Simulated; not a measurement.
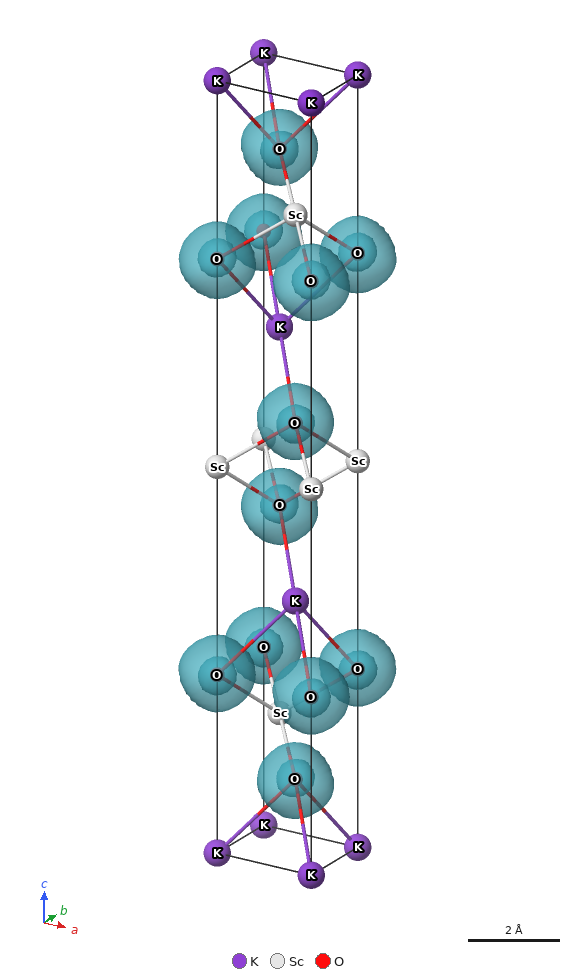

The picture shows: KScO$_{2}$. Isosurface of the electron localisation function at 0.75 (cyan), seen slightly off an axis. Only the valence region is drawn (cores and ρ < 0.01 e/Å³ removed). Sticks mark near contacts.

Space group R-3m; a structure from a database of computed crystals, not necessarily the ambient phase; changed on purpose from its base cell (strained, and its atoms moved where the space group lets them); not relaxed (largest force 0.9 eV/Å); computed pressure about 7 GPa in this cell.

Theory: DFT PBEsol, scalar-relativistic, plane waves, PAW.

Core electrons are frozen (PAW), and the valence fields are smoothed inside the atomic spheres.

```
K Sc O
1.0
     3.15145    0.00000    0.00000
    -1.57573    2.72924    0.00000
     0.00000    0.00000   17.37685
K Sc O
3 3 6
Direct
  0.00000 0.00000 0.00000
  0.66667 0.33333 0.33333
  0.33333 0.66667 0.66667
  0.33333 0.66667 0.16667
  0.00000 0.00000 0.50000
  0.66667 0.33333 0.83333
  0.66667 0.33333 0.10253
  0.33333 0.66667 0.43587
  0.00000 0.00000 0.76920
  0.00000 0.00000 0.23080
  0.66667 0.33333 0.56413
  0.33333 0.66667 0.89747
```

Question: Describe the localisation domains.

Answer: The ELF exceeds this value in six regions wrapped around O (the valence shell of each), counted in one cell of 12 atoms. Regions shared between cells count once. Profiles from the grid: Sc–O (2.13 Å): the ELF peaks at about 0.80 in the valence shell of O, 0.6 Å from its nucleus, and is about 0.15 at the midpoint; no shared electron pair shows on this line. K–O (2.55 Å): the ELF is about 0.05 at the midpoint: a largely ionic contact.

Question: Does the calculation give a band gap?

Answer: It is gapped, with a Kohn–Sham gap of 3.6 eV on the k-point mesh (the band edges may lie off the mesh, which would make the gap smaller).

Cost: the PBEsol single point behind this (4 atoms in its input) took 16 s on one thread (processor not recorded). Launch command: `dft run input.yaml --threads 1 --pin off --max-ram 1331MiB --backend cpu --events-out ev --progress --plain --runs-dir out`. The program was a development build.
